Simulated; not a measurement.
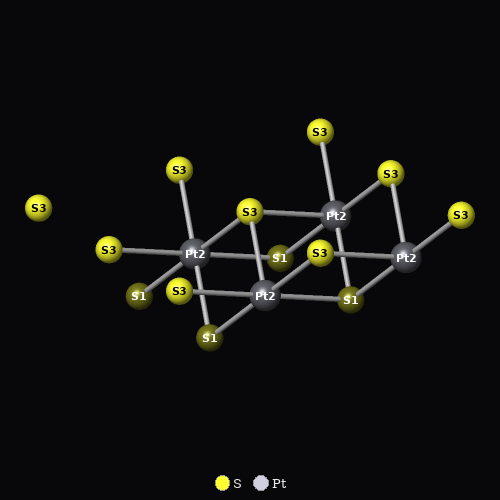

The system is CO on a two-dimensional sheet of PtS₂ (1T type) (3 atoms of substrate and one adsorbate in a 1 × 1 cell); the picture shows it without the atoms that are moved over the map. CO (O end down) is moved over the surface cell at a fixed height above a rigid substrate; the origin of the map has the adsorbate above S3; the height is held at 2.90 Å. Places are given modulo a cell vector. The map is drawn in real space over the plane of the surface. The grid has 6 × 6 points; 10 points were computed and 26 follow by symmetry. Energies are in meV, from the lowest grid point. With one adsorbate in each 1 × 1 cell, its nearest image is 3.5 Å away, so neighbouring adsorbates interact. At a fixed height the lowest place need not be the adsorption site. Level of theory: DFT PBE+D3(BJ), scalar-relativistic, plane waves, PAW. Settings: cutoff 420 eV, k-mesh 9×9×1, gaussian smearing 0.05 eV, no spin polarisation.

Range: position of O4 along the first surface vector from 0.000 to 0.833; position of O4 along the second surface vector from 0.000 to 0.833.

> What will the energy surface look like?

The lowest grid point is at a threefold hollow over a second-layer Pt atom, (4/6, 2/6) of the cell vectors. A higher local minimum lies near a threefold hollow over a third-layer S atom, (2/6, 4/6) of the cell vectors (1.4 meV above the lowest at that grid point). The highest grid point, the top site over a surface S atom, (0/6, 0/6) of the cell vectors, lies 121 meV above the lowest. On the interpolated surface the easiest way out of the lowest well to the well at a threefold hollow over a third-layer S atom, (2/6, 4/6) of the cell vectors passes a barrier of about 9.9 meV.

| second ↓, first → | 0/6 | 1/6 | 2/6 | 3/6 | 4/6 | 5/6 |
| --- | --- | --- | --- | --- | --- | --- |
| 5/6 | 89 | 47 | 11 | 11 | 47 | 89 |
| 4/6 | 34 | 11 | 1 | 11 | 34 | 47 |
| 3/6 | 10 | 11 | 11 | 10 | 10 | 10 |
| 2/6 | 34 | 47 | 34 | 10 | 0 | 10 |
| 1/6 | 89 | 89 | 47 | 10 | 10 | 47 |
| 0/6 | 121 | 89 | 34 | 10 | 34 | 89 |

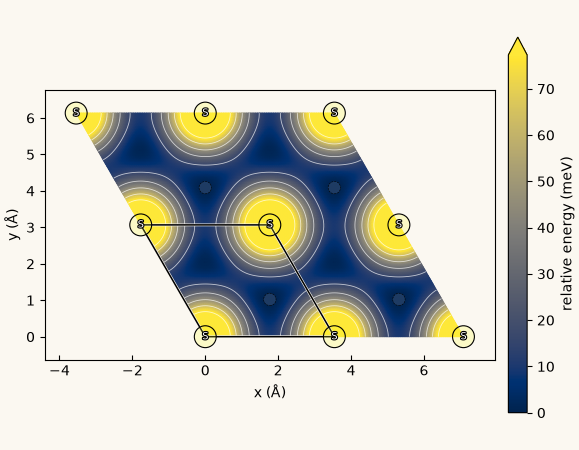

The picture shows a smooth colour map with a few white contour lines, labelled circles for the atoms of the top layer and small ones for the second layer, the outline of one cell of the 2 × 2 shown, one colour for all values above the top of the scale. Between grid points the surface is interpolated.

Time for the 10 points that were run: 2.1 min on 1 thread of Intel(R) Xeon(R) 6975P-C (Granite Rapids), with other jobs on the host.

PAW datasets: the set soft_1.
